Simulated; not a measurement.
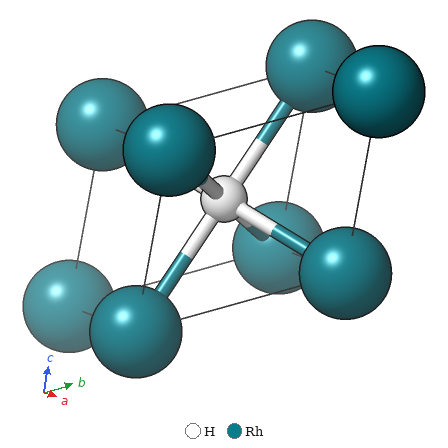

System: HRh, space group Fm-3m (No. 225). The picture shows the cell.

Starting cell:
```
CELL_PARAMETERS angstrom
0.00000 2.01248 2.01248
2.01248 0.00000 2.01248
2.01248 2.01248 0.00000
ATOMIC_POSITIONS crystal
H 0.50000 0.50000 0.50000
Rh 0.00000 0.00000 0.00000
```

Method: several magnetic starts of one crystal ranked at fixed atoms, signs over the magnetic atoms (u up, d down), a propagation vector with a half doubling the cell with reversed moments; plane-wave DFT of a periodic cell. Level: PBE.

cell charge 0 e; exact exchange fraction 0; dispersion correction none; potentials PAW default; wave cutoff 420 eV; k mesh 18x18x18; occupation rule Gaussian; occupation width 0.1 eV.

The k mesh is that of the cell as given; doubled cells use half as many points along the doubled vectors; key: 1 = non-magnetic; 2 = parallel large; 3 = antiferromagnetic doubled q=(0 0 1/2); 4 = antiferromagnetic doubled q=(0 1/2 1/2).

Describe the result: the energy above the lowest of each magnetic start.

No. 3 ended non-magnetic; no. 4 ended non-magnetic. Among these starts the lowest is no. 2; the next, no. 1, is 1.477 meV/atom higher.

```
magnetic start  energy above the lowest (meV/atom)  largest site moment (μB)    final order
         no. 1                               1.477                     0.000   non-magnetic
         no. 2                               0.000                     0.344  ferromagnetic
         no. 3                               1.477                     0.000   non-magnetic
         no. 4                               1.477                     0.000   non-magnetic
```

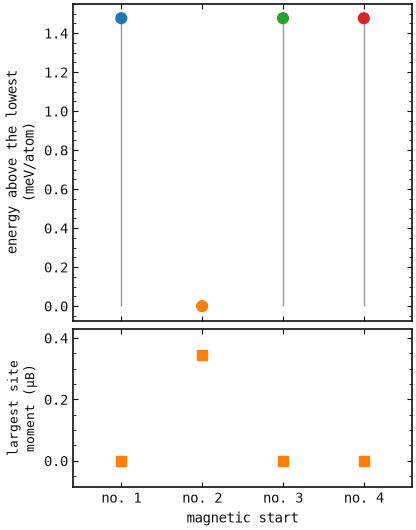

Caveats: in some of the runs the starting moments died away.

Time and hardware: 4 timed runs behind this (PBE single point; inputs of 2 to 4 atoms) needed 3 to 27 s of wall time each, on one thread of Arm Neoverse V1. Launch command: `dft run input.yaml --threads 1 --pin off --max-ram 2560MiB --backend cpu --events-out ev --progress --plain --runs-dir out`. The hosts were shared, and the program was a development build.
